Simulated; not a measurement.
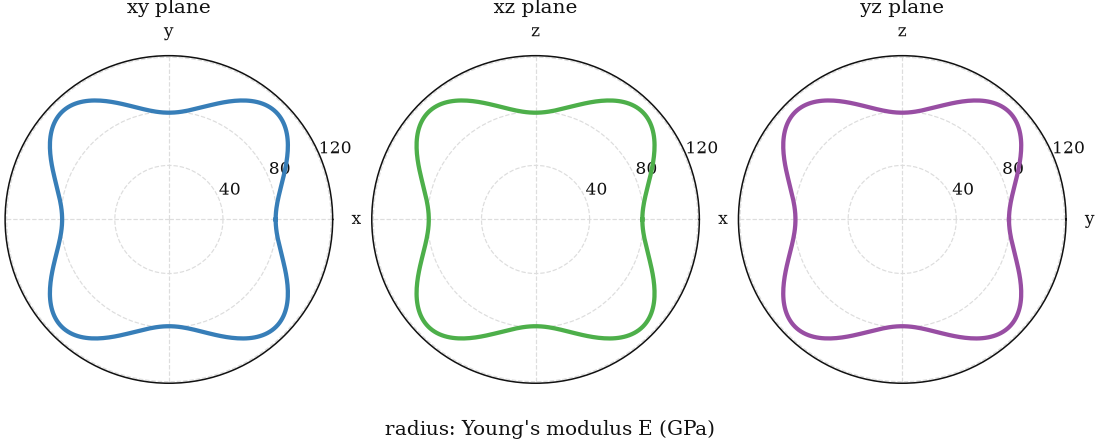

The plot gives the computed Young's modulus as a function of direction in the xy, xz and yz planes.

Calculation: elastic stress-strain coefficients at zero temperature from small strains of the given cell, Voigt order xx yy zz yz xz xy, Cartesian axes of the cell vectors; plane waves with PAW datasets, Γ-centred k mesh. Level: PBEsol, no spin polarisation.

For which of these solids was it computed?
A. BAs, F-43m (No. 216), 13.5 Å³/atom, ions relaxed
B. ZnSe, F-43m (No. 216), 22.3 Å³/atom, ions relaxed
C. GaAs, F-43m (No. 216), 22.7 Å³/atom, ions relaxed

Answer. C, GaAs: E along x, y, z: 79, 79, 79 GPa. The others give: BAs, E along x, y, z: 248, 248, 248 GPa; ZnSe, E along x, y, z: 49.4, 49.4, 49.4 GPa.

For BAs, limits of the calculation: a crossing between the sampled k points may be missed.

For GaAs, limits of the calculation: a crossing between the sampled k points may be missed.

For ZnSe, limits of the calculation: piezoelectric entries unresolved.

Cost: 3 timed runs behind this (PBEsol elastic-constant; inputs of 2 atoms) needed 74 s to 5.7 min of wall time each, on one thread of Arm Neoverse V1. The hosts were shared, so the times are rough. The program was a development build.
